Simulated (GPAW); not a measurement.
# NbIr (P4/mmm) in GPAW: further runs, part 2 of 2

GPAW 26.7.0.

### Step 3. Band structure, PBE, spin-orbit coupling, no magnetisation

run.py

```python
import numpy as np
from ase.dft.bandgap import bandgap
from ase.io import read, write
from ase.units import GPa
from gpaw import GPAW, PW
from gpaw.spinorbit import soc_eigenstates

atoms = read('NbIr.xyz')

calc = GPAW(mode=PW(600),
            xc='PBE',
            kpts={'size': (9, 9, 7), 'gamma': True},
            occupations={'name': 'fermi-dirac', 'width': 0.05},
            nbands=27,
            convergence={'density': 1e-05, 'energy': 1e-05},
            maxiter=150,
            txt='gpaw.txt')
atoms.calc = calc
energy = atoms.get_potential_energy()
forces = atoms.get_forces()
stress = atoms.get_stress()
calc.write('gs.gpw')
write('result.traj', atoms)
print(f'Energy: {energy:.6f} eV')
print('Forces (eV/A):')
print(forces.round(4))
print('Stress (GPa):', (stress / GPa).round(3))
print('Fermi level:', round(calc.get_fermi_level(), 4), 'eV')
print(f'Gap: {bandgap(calc)[0]:.4f} eV, direct: {bandgap(calc, direct=True)[0]:.4f} eV')

path = atoms.cell.bandpath('GXMGZRAZ,XR,MA', npoints=100, eps=1e-4)
bs_calc = calc.fixed_density(kpts=path, symmetry='off', nbands=39,
                             convergence={'bands': 'CBM+6.0', 'eigenstates': 1e-6}, txt='bands.txt')
bs = bs_calc.band_structure()
bs.write('bs.json')
print(f'Gap on the path: {bandgap(bs_calc)[0]:.4f} eV')

soc = soc_eigenstates(bs_calc, theta=0, phi=0)
np.savetxt('soc_bands.dat', soc.eigenvalues(), fmt='%.4f')
mesh = soc_eigenstates('gs.gpw', theta=0, phi=0)
np.savetxt('soc_mesh.dat', mesh.eigenvalues(), fmt='%.4f')
print('Fermi level with spin-orbit coupling:', round(mesh.fermi_level, 4), 'eV')
```

NbIr.xyz

```xyz
2
Lattice="2.8503474350 0.0000000000 0.0000000000 0.0000000000 2.8503474350 0.0000000000 0.0000000000 0.0000000000 3.8610000000" Properties=species:S:1:pos:R:3 pbc="T T T"
Ir     0.0000000000      0.0000000000      0.0000000000
Nb     1.4251737175      1.4251737175      1.9305000000
```

Potentials or basis: GPAW PAW data sets (gpaw-data 1.2.1), pw.

On the command line:

```console
$ OMP_NUM_THREADS=1 python run.py
```

It took 80 s on 1 thread of Arm Neoverse V1, shared host; peak memory 0.37 GiB.

It converged, with:

| Item | Value |
| --- | --- |
| Free energy | -20.8193 eV |
| Pressure | 5.0 GPa |
| Band gap along the path | none (metal or under the smearing width) |

Stress tensor (GPa, compression positive):
```
4.23 0.00 0.00
0.00 4.23 0.00
0.00 0.00 6.55
```

Levels at the corners of the path, in eV from the Fermi level:
| point | band 26 | band 27 | band 28 | band 29 | band 30 | band 31 |
| --- | --- | --- | --- | --- | --- | --- |
| Γ | -1.04 | -0.17 | -0.17 | 1.49 | 1.49 | 3.77 |
| X | -1.82 | -1.55 | -1.55 | -0.92 | -0.92 | 1.13 |
| M | 1.93 | 2.29 | 2.29 | 3.48 | 3.48 | 4.23 |
| Γ | -1.04 | -0.17 | -0.17 | 1.49 | 1.49 | 3.77 |
| Z | -1.23 | -1.19 | -1.19 | 0.07 | 0.07 | 0.87 |
| R | -0.48 | 0.36 | 0.36 | 1.45 | 1.45 | 1.61 |
| A | -1.83 | -1.25 | -1.25 | 1.39 | 1.39 | 2.47 |
| Z | -1.23 | -1.19 | -1.19 | 0.07 | 0.07 | 0.87 |
| X | -1.82 | -1.55 | -1.55 | -0.92 | -0.92 | 1.13 |
| R | -0.48 | 0.36 | 0.36 | 1.45 | 1.45 | 1.61 |
| M | 1.93 | 2.29 | 2.29 | 3.48 | 3.48 | 4.23 |
| A | -1.83 | -1.25 | -1.25 | 1.39 | 1.39 | 2.47 |

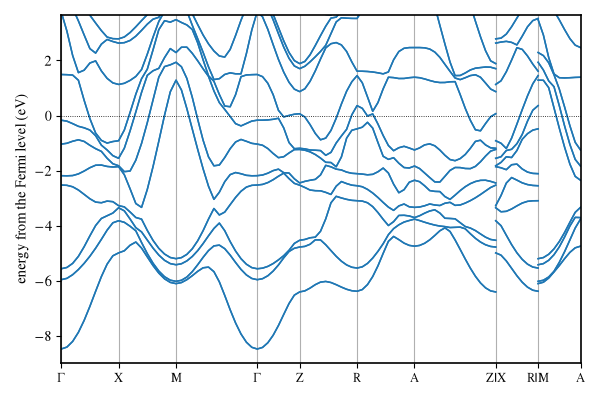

Bands along the path. Deeper bands lie below the picture.

Caveat: spin-orbit coupling was added after a scalar SCF, so levels and gaps hold it while energy, forces, pressure and moments don't; this program's spin-orbit splittings come out too wide for heavy elements.

### Step 4. Band structure, PBE, 13.86 Å³/atom

run.py

```python
from ase import Atoms
from ase.dft.bandgap import bandgap
from ase.io import write
from ase.units import Bohr, GPa
from gpaw import GPAW, PW
from gpaw.elf import elf_from_dft_calculation

atoms = Atoms(['Ir', 'Nb'],
              cell=[[2.6793265889, 0.0, 0.0],
                    [0.0, 2.6793265889, 0.0],
                    [0.0, 0.0, 3.861]],
              scaled_positions=[[0.0, 0.0, 0.0],
                                [0.5, 0.5, 0.5]],
              pbc=True)

calc = GPAW(mode=PW(600),
            xc='PBE',
            kpts={'size': (7, 7, 5), 'gamma': True},
            occupations={'name': 'fermi-dirac', 'width': 0.05},
            nbands=27,
            convergence={'density': 1e-05, 'energy': 1e-05},
            maxiter=150,
            txt='gpaw.txt')
atoms.calc = calc
energy = atoms.get_potential_energy()
forces = atoms.get_forces()
stress = atoms.get_stress()
calc.write('gs.gpw')
write('result.traj', atoms)
print(f'Energy: {energy:.6f} eV')
print('Forces (eV/A):')
print(forces.round(4))
print('Stress (GPa):', (stress / GPa).round(3))
print('Fermi level:', round(calc.get_fermi_level(), 4), 'eV')
print(f'Gap: {bandgap(calc)[0]:.4f} eV, direct: {bandgap(calc, direct=True)[0]:.4f} eV')

# fields on the real-space grid
write('density.cube', atoms, data=calc.get_pseudo_density() * Bohr**3)
write('potential.cube', atoms, data=calc.get_electrostatic_potential())
write('elf.cube', atoms, data=elf_from_dft_calculation(calc).data)

path = atoms.cell.bandpath('GXMGZRAZ,XR,MA', npoints=80, eps=1e-4)
bs_calc = calc.fixed_density(kpts=path, symmetry='off', nbands=38,
                             convergence={'bands': 'CBM+6.0', 'eigenstates': 1e-6}, txt='bands.txt')
bs = bs_calc.band_structure()
bs.write('bs.json')
print(f'Gap on the path: {bandgap(bs_calc)[0]:.4f} eV')
```

On the command line:

```console
$ OMP_NUM_THREADS=1 python run.py
```

Wall time 38 s (1 thread of Arm Neoverse V1, shared host); peak memory 0.23 GiB.

It converged, with:

```
Free energy             : -20.1734 eV
Pressure                : 49.8 GPa
Band gap along the path : none (metal or under the smearing width)
```

Caveat: the density grid can change from cell to cell, which puts small steps into energies and stress; spin-orbit coupling is left out, which moves the levels of the heavy elements.

### Step 5. Band structure, PBE, 14.45 Å³/atom

run.py: that of step 4 with these lines changed.

```diff
@@ -3,9 +3,8 @@
 from ase.io import write
-from ase.units import Bohr, GPa
+from ase.units import GPa
 from gpaw import GPAW, PW
-from gpaw.elf import elf_from_dft_calculation
 
 atoms = Atoms(['Ir', 'Nb'],
-              cell=[[2.6793265889, 0.0, 0.0],
-                    [0.0, 2.6793265889, 0.0],
+              cell=[[2.7363335376, 0.0, 0.0],
+                    [0.0, 2.7363335376, 0.0],
                     [0.0, 0.0, 3.861]],
@@ -36,7 +35,2 @@
 
-# fields on the real-space grid
-write('density.cube', atoms, data=calc.get_pseudo_density() * Bohr**3)
-write('potential.cube', atoms, data=calc.get_electrostatic_potential())
-write('elf.cube', atoms, data=elf_from_dft_calculation(calc).data)
-
 path = atoms.cell.bandpath('GXMGZRAZ,XR,MA', npoints=80, eps=1e-4)
```

On the command line:

```console
$ OMP_NUM_THREADS=1 python run.py
```

Wall time 37 s (1 thread of Arm Neoverse V1, shared host); peak memory 0.24 GiB.

The run converged. Its results:

```
Free energy             : -20.4915 eV
Pressure                : 32.0 GPa
Band gap along the path : none (metal or under the smearing width)
```

Caveat: the density grid can change from cell to cell, which puts small steps into energies and stress; spin-orbit coupling is left out, which moves the levels of the heavy elements.

### Step 6. For comparison

An earlier run on the cell as given: functional PBE; potentials or basis GPAW PAW data sets (gpaw-data 1.2.1); cutoff 600 eV; basis pw; k mesh 9 × 9 × 7; occupations fermi-dirac, width 0.05 eV; no spin polarisation.

- Pressure: 5.0 GPa
- Band gap on the k mesh: none (metal or under the smearing width)

### Step 7. Summary

```tsv
task	spin	band path	band points	spin axis theta (degrees)	spin axis phi (degrees)	soc after scf	pressure (GPa)
band structure	off	GXMGZRAZ,XR,MA	100	-	-	-	5.0
band structure	SOC, no magnetisation	GXMGZRAZ,XR,MA	100	0	0	second variation	5.0
single point	off	-	-	-	-	-	5.0
```

Alike in all rows: level PBE; potentials or basis GPAW PAW data sets (gpaw-data 1.2.1), pw; cell as given; k mesh 9 × 9 × 7; cutoff (eV) 600; smearing fermi-dirac 0.05 eV.

Caveats: spin-orbit coupling is left out, which moves the levels of the heavy elements (some runs); spin-orbit coupling was added after a scalar SCF, so levels and gaps hold it while energy, forces, pressure and moments don't (some runs); this program's spin-orbit splittings come out too wide for heavy elements (some runs).

Total energies depend on the potentials used, so only differences within one code and one set of settings carry meaning.
